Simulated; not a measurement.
CrB$_{2}$

```cif
data_structure
_symmetry_space_group_name_H-M 'P 1'
_symmetry_Int_Tables_number 1
_cell_length_a 2.9700
_cell_length_b 2.9700
_cell_length_c 3.0700
_cell_angle_alpha 90.000
_cell_angle_beta 90.000
_cell_angle_gamma 120.000
_cell_volume 23.45
loop_
_atom_site_label
_atom_site_type_symbol
_atom_site_fract_x
_atom_site_fract_y
_atom_site_fract_z
_atom_site_occupancy
Cr1 Cr 0.00000 0.00000 0.00000 1
B1 B 0.66667 0.33333 0.50000 1
B2 B 0.33333 0.66667 0.50000 1
```

Space group P6/mmm; computed pressure about −4 GPa in this cell; spin-polarised.

Computed with Kohn-Sham DFT of a periodic cell, HSEsol, built-in PAW.

In a PAW calculation such maps are meaningful between the atoms, not at the nuclei.

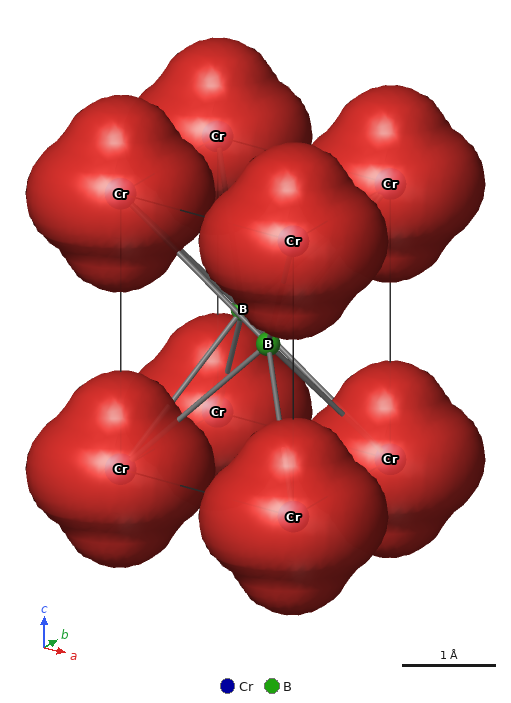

Figure 1. Isosurface of the spin density (up minus down) at +0.1 e/Å³ (red), seen slightly off an axis. Sticks mark near contacts.

Where is the spin, and how is it ordered?

Answer. The spin density sits on Cr: +2.2 μB in one cell of 3 atoms, with smaller moments on other sites: B (up to −0.06 μB): parallel moments, as they must be, since the calculation's own cell holds one magnetic site. The cell of the calculation (3 atoms) carries 2.2 μB of net spin moment.

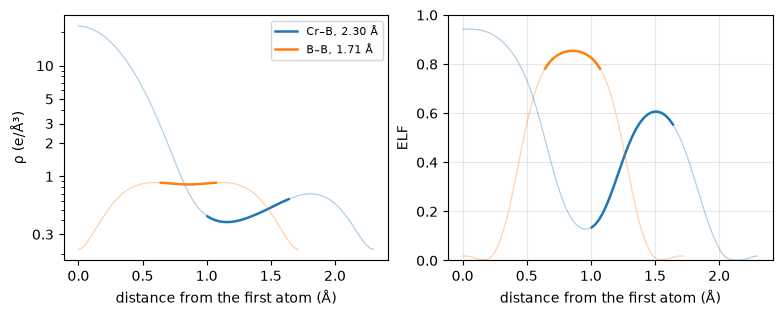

Figure 2. Valence electron density and ELF along straight lines between neighbouring atoms. Thin, pale parts lie inside the atomic spheres.

What can be read from the curves?

Answer. Cr–B (2.30 Å): ρ at the midpoint is about 0.39 e/Å³; the ELF peaks at about 0.60 in the valence shell of B, 0.8 Å from its nucleus, and is about 0.25 at the midpoint.
B–B (1.71 Å): ρ is about 0.85 e/Å³ halfway; the ELF peaks at about 0.85 between the atoms.

Does the calculation make it a metal, or give it a gap?

Answer. It has no gap at the Fermi level at this level of theory.

A run of the HSEsol band structure behind this (3 atoms in its input) took 1.7 min (wall time) on 2 threads of Intel Xeon Platinum 8488C (Sapphire Rapids), with a peak memory of 0.76 GiB. Launch command: `dft run input.yaml --threads 2 --pin off --max-ram 5632MiB --backend cpu --events-out ev --progress --plain --runs-dir out`. The host was shared, so the time is rough. The program was a development build.
